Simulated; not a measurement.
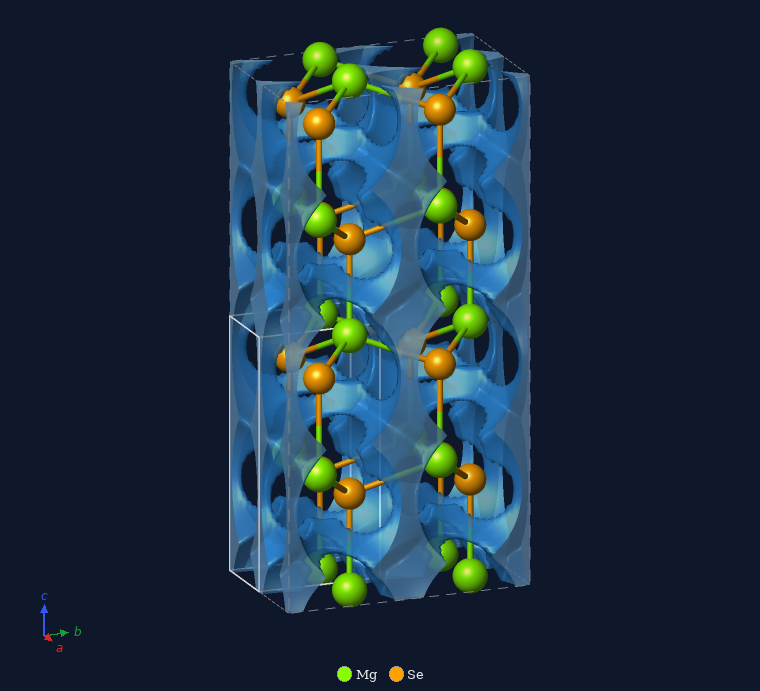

The blue surface encloses the points that the centre of a probe sphere of radius 0.35 Å can occupy in MgSe (P6_3mc, No. 186), computed on a grid of about 0.12 Å (2×2×2 cells shown, view slightly off an axis; pale faces close the region where the box cuts it).

Atoms are hard spheres with Shannon crystal radii (six-coordinate where tabulated): Mg 0.86 Å, Se 1.84 Å.

Source of the atomic positions: the input geometry of an electronic-structure calculation (not necessarily at equilibrium).

```cif
data_structure
_symmetry_space_group_name_H-M 'P 1'
_symmetry_Int_Tables_number 1
_cell_length_a 4.2215
_cell_length_b 4.2215
_cell_length_c 6.8167
_cell_angle_alpha 90.000
_cell_angle_beta 90.000
_cell_angle_gamma 120.000
_cell_volume 105.20
loop_
_atom_site_label
_atom_site_type_symbol
_atom_site_fract_x
_atom_site_fract_y
_atom_site_fract_z
_atom_site_occupancy
Mg1 Mg 0.66667 0.33333 0.49831 1
Mg2 Mg 0.33333 0.66667 0.99831 1
Se1 Se 0.66667 0.33333 0.87669 1
Se2 Se 0.33333 0.66667 0.37669 1
```

### Is the space open to the probe made of pockets or channels?

Where they connect, they form a three-dimensional network.

### What share of the cell can the probe's centre reach?

About 14 % of the volume (15 Å³ of 105.2 Å³).

### Give the largest included and the largest free sphere.

The largest sphere that fits anywhere has a diameter of 2.27 Å; the largest that can travel through the crystal, about 1.2 Å.

### How does the connectivity change as the probe shrinks?

Below a radius of about 0.60 Å the space forms one-dimensional channels along [001]. Below a radius of about 0.59 Å the space forms a three-dimensional network. These are grid estimates, good to about 0.05 Å.

A run of the calculation behind this (4 atoms in its input) took 73 s of wall time on one thread of Arm Neoverse V1. Launch command: `dft run input.yaml --threads 1 --pin off --max-ram 4096MiB --backend cpu --events-out ev --progress --plain --runs-dir out`. The host was shared, so the time is rough. The program was a development build.
